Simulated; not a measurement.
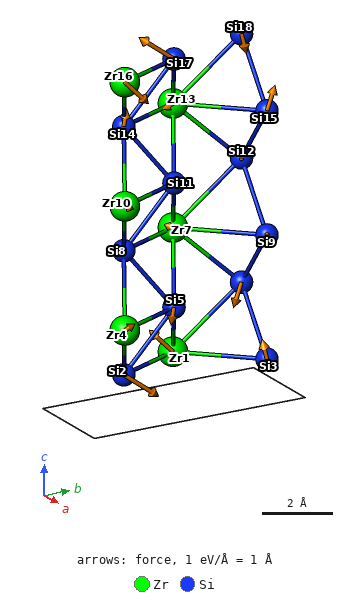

Starting geometry of a slab of composition ZrSi$_{2}$ (cut from the Cmcm phase) with the computed forces as orange arrows. Style: ball-and-stick. Shown: the cell of the calculation, outlined in the plane, without the vacuum (origin shifted), slightly off an axis.

Case: (0 0 1) slab, atoms relaxed. The slab is the (0 0 1) face of ZrSi2.

Computed with DFT PBE, scalar-relativistic, plane waves, PAW. (plane-wave cutoff 420 eV; k-point mesh 10 × 5 × 1; occupations gaussian; smearing width 0.1 eV; no spin polarisation; dipole correction; atoms relaxed in a fixed cell; force threshold 0.02 eV/Å; at most 60 steps)

Is this structure relaxed? If not, where do the atoms go?

It isn't relaxed: the largest force vector, on Si atoms, is 1.35 eV/Å. The final displacements follow the starting forces only in part (cosine between the two patterns 0.82). The largest moves relative to the layer's centre, 0.28 Å, are those of Si atoms. By element the largest moves are Si 0.28 Å, Zr 0.08 Å. The cell stays as it was. Near-neighbour distances that change, for instance: Si–Zr 2.986 → 2.787 Å, Zr–Zr 3.618 → 3.488 Å, Si–Si 2.611 → 2.491 Å, Si–Zr 2.723 → 2.829 Å. Among the angles between lasting bonds that change: Zr–Si–Zr 76.7° → 83.3°, Si–Si–Si 90.4° → 96.1°, Zr–Si–Zr 85.7° → 81.8°. Over 4 accepted moves (5 points after the start) the energy falls by 0.615 eV per cell of the calculation. Largest force component: 1.1 eV/Å at the start, 0.019 eV/Å at the end. 1 step only repeated the SCF at the same geometry. Cost: 4.5 min on 4 threads of Arm Neoverse V2, on a shared host, peak memory 2 GiB.
